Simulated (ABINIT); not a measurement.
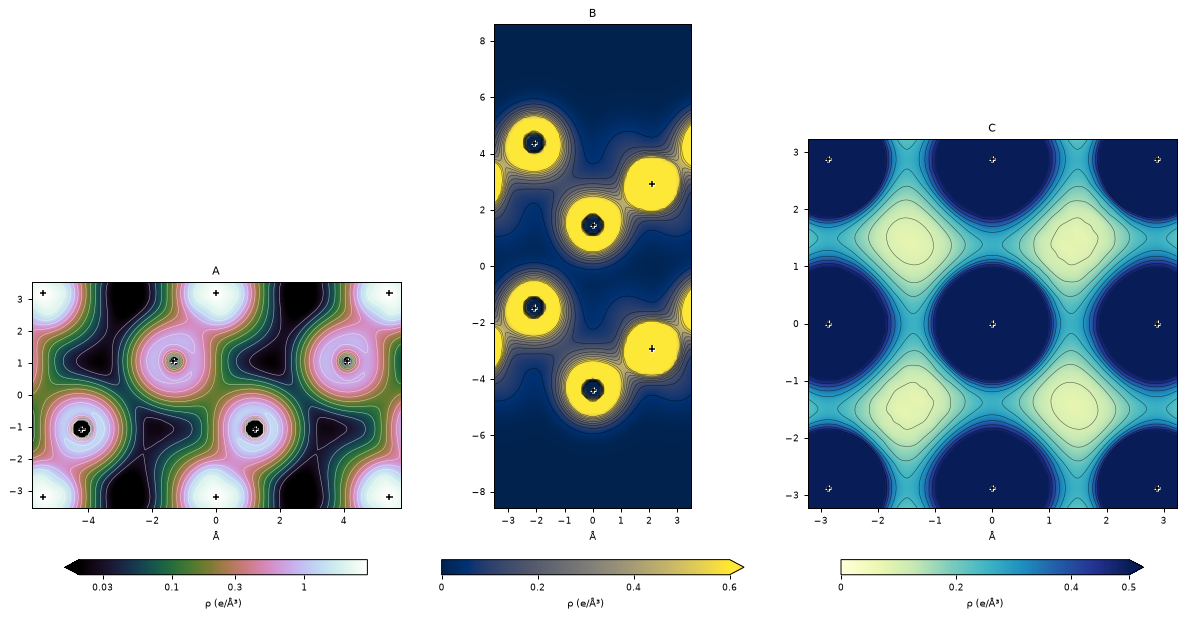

The valence electron density of 3 systems, each on a plane through atoms (crosses mark nuclei in the plane).

All numbers below come from Kohn-Sham DFT of a periodic cell, PBE, JTH PAW PBE v2.0 in ABINIT 10.8.3.

System 1: InAs, the (001) plane of the conventional cell. Space group Fm-3m; a cell that goes back to a database of computed crystals (as listed there, or changed since), not necessarily the ambient phase.

```cif
data_structure
_symmetry_space_group_name_H-M 'P 1'
_symmetry_Int_Tables_number 1
_cell_length_a 5.7546
_cell_length_b 5.7546
_cell_length_c 5.7546
_cell_angle_alpha 90.000
_cell_angle_beta 90.000
_cell_angle_gamma 90.000
_cell_volume 190.57
loop_
_atom_site_label
_atom_site_type_symbol
_atom_site_fract_x
_atom_site_fract_y
_atom_site_fract_z
_atom_site_occupancy
In1 In 0.50000 0.00000 0.00000 1
In2 In 0.00000 0.50000 0.00000 1
In3 In 0.00000 0.00000 0.50000 1
In4 In 0.50000 0.50000 0.50000 1
As1 As 0.00000 0.00000 0.00000 1
As2 As 0.50000 0.50000 0.00000 1
As3 As 0.50000 0.00000 0.50000 1
As4 As 0.00000 0.50000 0.50000 1
```

System 2: PtSeS, the (110) plane of the conventional cell. Space group P3m1; a cell that goes back to a database of computed crystals (as listed there, or changed since), not necessarily the ambient phase.

```yaml
crystal:
  lattice:
    - [3.68248, 0.00000, 0.00000]
    - [-1.84124, 3.18912, 0.00000]
    - [0.00000, 0.00000, 5.42638]
  atoms:
    - { symbol: Pt, position: [0.33333, 0.66667, 0.00807] }
    - { symbol: Se, position: [0.00000, 0.00000, 0.76167] }
    - { symbol: S, position: [0.66667, 0.33333, 0.23026] }
```

System 3: ZrS₂ (slab), the (110) plane of the calculation cell, a cut from vacuum to vacuum. 

```cif
data_structure
_symmetry_space_group_name_H-M 'P 1'
_symmetry_Int_Tables_number 1
_cell_length_a 3.6300
_cell_length_b 3.6300
_cell_length_c 23.7656
_cell_angle_alpha 90.000
_cell_angle_beta 90.000
_cell_angle_gamma 120.000
_cell_volume 271.20
loop_
_atom_site_label
_atom_site_type_symbol
_atom_site_fract_x
_atom_site_fract_y
_atom_site_fract_z
_atom_site_occupancy
S1 S 0.66667 0.33333 0.31558 1
Zr1 Zr 0.00000 0.00000 0.37692 1
S2 S 0.33333 0.66667 0.43826 1
S3 S 0.66667 0.33333 0.56174 1
Zr2 Zr 0.00000 0.00000 0.62308 1
S4 S 0.33333 0.66667 0.68442 1
```

Which map belongs to which system?

Panel A is system 2, PtSeS: the plane holds Pt, Se and S. Pt–S (2.44 Å): ρ at the midpoint is about 0.58 e/Å³. Panel B is system 3, ZrS₂: the plane holds S and Zr. Zr–S (2.55 Å): the density is about 0.44 e/Å³ at the midpoint. Panel C is system 1, InAs: the plane holds In and As. In–As (2.88 Å): ρ at the midpoint is about 0.26 e/Å³.

Timing: 3 timed runs behind this needed 45 s to 2.3 min of wall time each, on 1 to 4 threads or MPI ranks of various AMD EPYC and Intel Xeon processors. Launch command of the longest: `mpirun --bind-to none -np 4 abinit run.abi > log 2>&1`. The hosts were shared with other jobs, which can slow a run.
